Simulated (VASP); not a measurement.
**Energy of GaP along an even scaling of the cell**

System: GaP (F-43m, 2 atoms in the cell).
Method: Kohn-Sham DFT of a periodic cell, PBEsol, VASP PAW PBE potentials, recommended, no spin polarisation (VASP 6.6.1).

The 7 runs differ only in the geometry, by an even scaling of the cell at fixed fractional positions. The structure derives from an entry of the Crystallography Open Database.

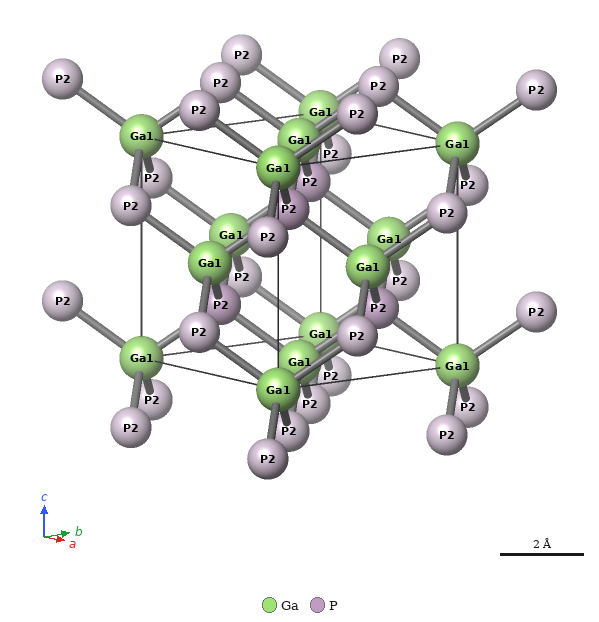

Figure 1. The structure of run 4 (ball-and-stick view of the cell 4 times as large as that of the calculation, set on its symmetry axes, seen at an oblique angle; neighbours outside the cell are drawn fainter; atoms are numbered from 1 in the order of the input).

**INCAR of run 4**
```
SYSTEM = GaP
PREC     = Accurate       ! precision mode
ENCUT    = 520            ! plane-wave cutoff, eV
EDIFF    = 1E-7           ! SCF threshold, eV
ISMEAR   = -1             ! smearing method
SIGMA    = 0.05           ! smearing width, eV
LREAL    = .FALSE.        ! projectors in reciprocal space
LASPH    = .TRUE.         ! aspherical terms in the spheres
NELM     = 60             ! most SCF steps
ALGO     = Normal         ! electronic algorithm
ISIF     = 2              ! what is computed and relaxed
LWAVE    = .FALSE.        ! write WAVECAR
LCHARG   = .FALSE.        ! write CHGCAR
GGA      = PS             ! functional
NBANDS   = 16             ! bands
```

**KPOINTS of run 4**
```
regular mesh
0
G
  8 8 8
  0 0 0
```

**POSCAR of run 4**
```
GaP
1.0
    0.0000000000      2.7252500000      2.7252500000
    2.7252500000      0.0000000000      2.7252500000
    2.7252500000      2.7252500000      0.0000000000
Ga P
1 1
Direct
    0.0000000000      0.0000000000      0.0000000000
    0.7500000000      0.7500000000      0.7500000000
```

Command:
```bash
cat potpaw_PBE.64/Ga_d/POTCAR potpaw_PBE.64/P/POTCAR > POTCAR
mpirun -np 1 vasp_std > vasp.out
```

Run 6 differs from it as follows:
```diff
-    0.0000000000      2.7252500000      2.7252500000
-    2.7252500000      0.0000000000      2.7252500000
-    2.7252500000      2.7252500000      0.0000000000
+    0.0000000000      2.7611126653      2.7611126653
+    2.7611126653      0.0000000000      2.7611126653
+    2.7611126653      2.7611126653      0.0000000000
```

**Results, with one run withheld**

```csv
run,volume per atom (Å³),"free energy per atom, from the lowest run given (meV)",pressure (GPa),gap on the mesh (eV)
1,19.026,16.39,5.22,1.38
2,19.431,5.93,3.06,1.43
3,19.836,0.63,1.13,1.47
4,20.240,0.00,−0.61,1.52
5,20.645,3.50,−2.16,1.53
6,21.050,?,?,?
7,21.455,21.26,−4.80,1.28
```

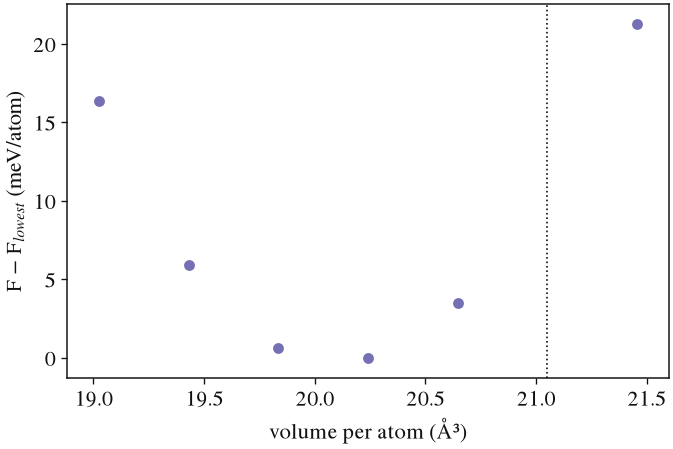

Figure 2. Free energy per atom of the runs given; the dotted line marks run 6.

Estimate the energy of run 6 from the others.

A cubic polynomial in V^(−2/3) (the Birch–Murnaghan form), fitted to the 6 runs given, misses them by at most 0.01 meV per atom. With x = V^(−2/3) − 0.13536 Å⁻², it reads F = −0.26839 + 94.751 x + 6.534e+05 x² + 1.2669e+06 x³ (meV per atom). At run 6 it gives 10.72 meV per atom, and the run itself gives 10.72. The slope of the fit gives a pressure −dF/dV of −3.54 GPa there, and the run prints −3.55 GPa. The fit has its minimum at 20.096 Å³ per atom, where V d²F/dV² gives 84.7 GPa: the bulk modulus at this level, since symmetry fixes the shape and the positions. The gap on the mesh lies between 1.28 eV (run 7) and 1.53 eV (run 5); run 6 has 1.43 eV. These are gaps of this functional on this mesh, which can miss the band edges; they aren't the measured gap.

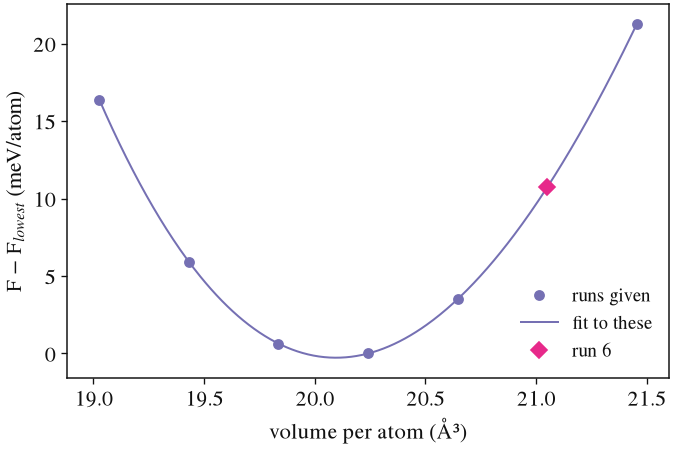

Figure 3. The fit and the withheld run.

**OSZICAR and lines of OUTCAR (run 6)**
```
N       E                     dE             d eps       ncg     rms          rms(c)
DAV:   1     0.760104042747E+02    0.76010E+02   -0.89558E+03   984   0.160E+03
DAV:   2    -0.423379159460E+01   -0.80244E+02   -0.76581E+02  1088   0.305E+02
DAV:   3    -0.100770065006E+02   -0.58432E+01   -0.58250E+01  1184   0.642E+01
DAV:   4    -0.101671187543E+02   -0.90112E-01   -0.90094E-01  1136   0.852E+00
DAV:   5    -0.101689742377E+02   -0.18555E-02   -0.18554E-02  1176   0.107E+00    0.393E+00
DAV:   6    -0.993590961566E+01    0.23306E+00   -0.34717E-01  1472   0.108E+01    0.248E+00
DAV:   7    -0.990168445360E+01    0.34225E-01   -0.72441E-02  1312   0.203E+00    0.947E-01
DAV:   8    -0.989890596049E+01    0.27785E-02   -0.11263E-02  1072   0.121E+00    0.147E-01
DAV:   9    -0.989906912774E+01   -0.16317E-03   -0.95965E-04  1368   0.425E-01    0.641E-02
DAV:  10    -0.989910013296E+01   -0.31005E-04   -0.59010E-05  1304   0.754E-02    0.291E-02
DAV:  11    -0.989912877295E+01   -0.28640E-04   -0.30062E-05  1056   0.555E-02    0.523E-03
DAV:  12    -0.989912867142E+01    0.10152E-06   -0.10657E-06  1136   0.110E-02    0.382E-03
DAV:  13    -0.989912880402E+01   -0.13260E-06   -0.36040E-07  1200   0.493E-03    0.131E-03
DAV:  14    -0.989912880303E+01    0.99362E-09   -0.64169E-09   712   0.782E-04
   1 F= -.98991288E+01 E0= -.98991288E+01  d E =-.132124E-07
[... from OUTCAR:]
  free energy    TOTEN  =        -9.89912880 eV
  energy without entropy =       -9.89912879  energy(sigma->0) =       -9.89912880
 E-fermi :   4.8889     XC(G=0):  -9.8447     alpha+bet :-10.4544
  free  energy   TOTEN  =        -9.8991288030 eV
  energy  without entropy=       -9.8991287898  energy(sigma->0) =       -9.89912880
```

Wall time of the runs with 2 atoms in the input: PBEsol equation of state (6 runs), 22 to 35 s each; PBEsol single point, 39 s. They ran on one MPI rank of Intel Xeon Platinum 8375C (Ice Lake). The times give a sense of scale, and aren't a controlled comparison. The hosts were shared, so the times are rough.
